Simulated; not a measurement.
System: Te2Mo.

The calculation's input:

```
crystal:
  lattice:
    - [-1.7785332447, -3.0805099428, 0.0]
    - [1.7785332447, -3.0805099428, 0.0]
    - [-0.1778533245, -0.3080509943, 15.2047171722]
  atoms:
    - { symbol: Te, position: [0.6535572324, 0.6666666667, 0.1310943429] }
    - { symbol: Te, position: [0.270223899, 0.3333333333, 0.6310943429] }
    - { symbol: Te, position: [0.629776101, 0.6666666667, 0.3689056571] }
    - { symbol: Te, position: [0.2464427676, 0.3333333333, 0.8689056571] }
    - { symbol: Mo, position: [0.5916666667, 0.6666666667, 0.75] }
    - { symbol: Mo, position: [0.3083333333, 0.3333333333, 0.25] }
basis:
  ecutwfc: 420
kpoints:
  mp_grid: { grid: [9, 9, 2] }
hamiltonian:
  xc: pbe
scf:
  occupations: { method: gaussian, width: 0.05 }
output:
  forces: true
  stress: true
  eigenvalues: true
  write_density: true
  write_potential: true
  elf: true
  volumetric_format: npy
```

Launched as:

```sh
dft run input.yaml --threads 2 --pin off --max-ram 5120MiB --backend cpu --events-out ev --progress --plain --runs-dir out
```

Below, planes, directions and counts refer to the conventional cell (a = 3.56 Å, b = 3.56 Å, c = 15.21 Å, α = 89.33°, β = 88.66°, γ = 60.00°).

Space group P-1; computed without spin polarisation.

Theory: DFT PBE, scalar-relativistic, plane waves, PAW.

Q: What will maps of the valence pseudo-density and electron localisation function show?

A: Te–Mo (2.74 Å): ρ at the midpoint is about 0.44 e/Å³; the ELF peaks at about 0.65 in the valence shell of Te, 1.2 Å from its nucleus, and is about 0.55 at the midpoint.

Q: Does the calculation make it a metal, or give it a gap?

A: It is gapped, with a Kohn–Sham gap of 1.0 eV at the computed k-points (the band edges may lie off the mesh, which would make the gap smaller).

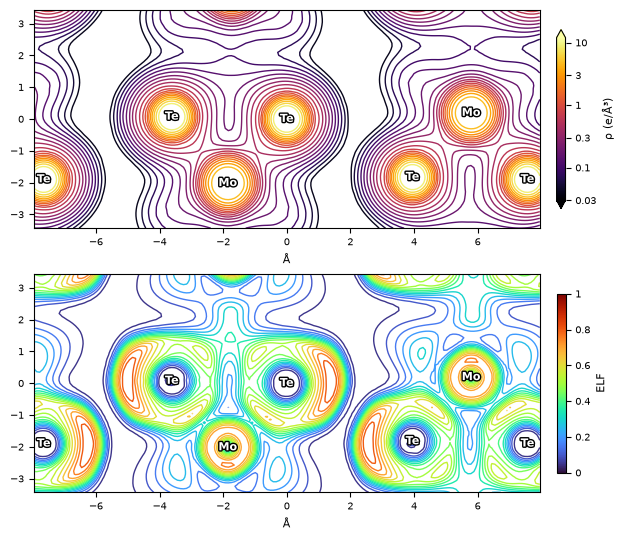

Computed valence pseudo-density and electron localisation function on the (11̄0) plane of the conventional cell, in this order. 

Core electrons are frozen (PAW), and the valence fields are smoothed inside the atomic spheres.

Run time: a run of the PBE single point behind this (6 atoms in its input) took 29 s on 2 threads of Arm Neoverse V2, with a peak memory of 0.76 GiB. The host was shared, and the program was a development build.
